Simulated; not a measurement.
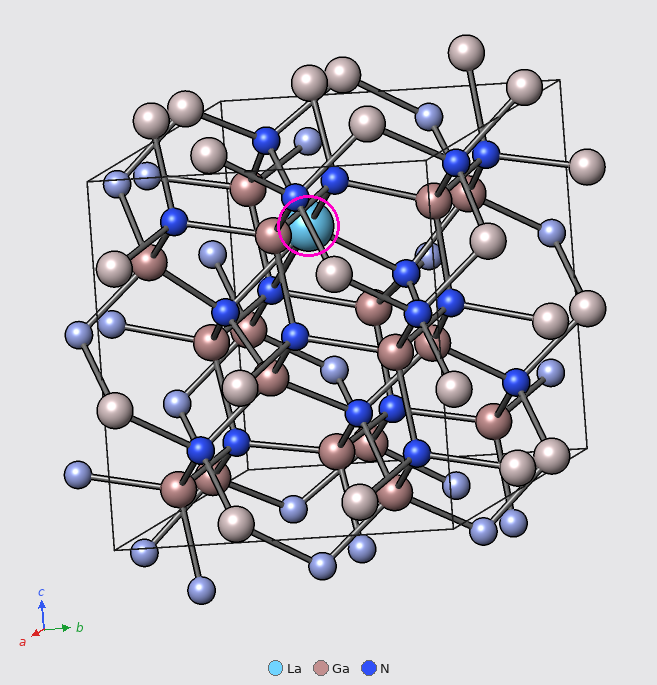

The crystal in a ball-and-stick representation, seen slightly off an axis. Lines trace the edges of the simulation cell. Bonds that leave the box are completed with the atoms at their other ends, in fainter colours.

Edges and angles: a = 7.65 Å, b = 7.65 Å, c = 7.65 Å, α = 78.22°, β = 78.22°, γ = 78.22°.

A stick is drawn for Ga–N up to 2.45 Å, La–N up to 3.61 Å (cut-off distances).

The composition is LaGa17N18.

Lattice type?

Rhombohedral (trigonal R) lattice; the crystal system is trigonal.

To which atoms is each Ga bonded?

Four N in a distorted tetrahedral arrangement at about 1.9 to 2.0 Å.

What extended units do the bonds make?

The bonds build a three-dimensional framework.

Starting structure: a structure listed in the Materials Project, repeated into a supercell with a point defect put in. The atoms were relaxed in a fixed cell with DFT PBE, scalar-relativistic, plane waves, PAW.

Cost: the PBE relaxation behind this (36 atoms in its input) took 35 s (wall time) on 8 threads of Arm Neoverse V1, with a peak memory of 1.1 GiB. The host was shared, and the program was a development build.
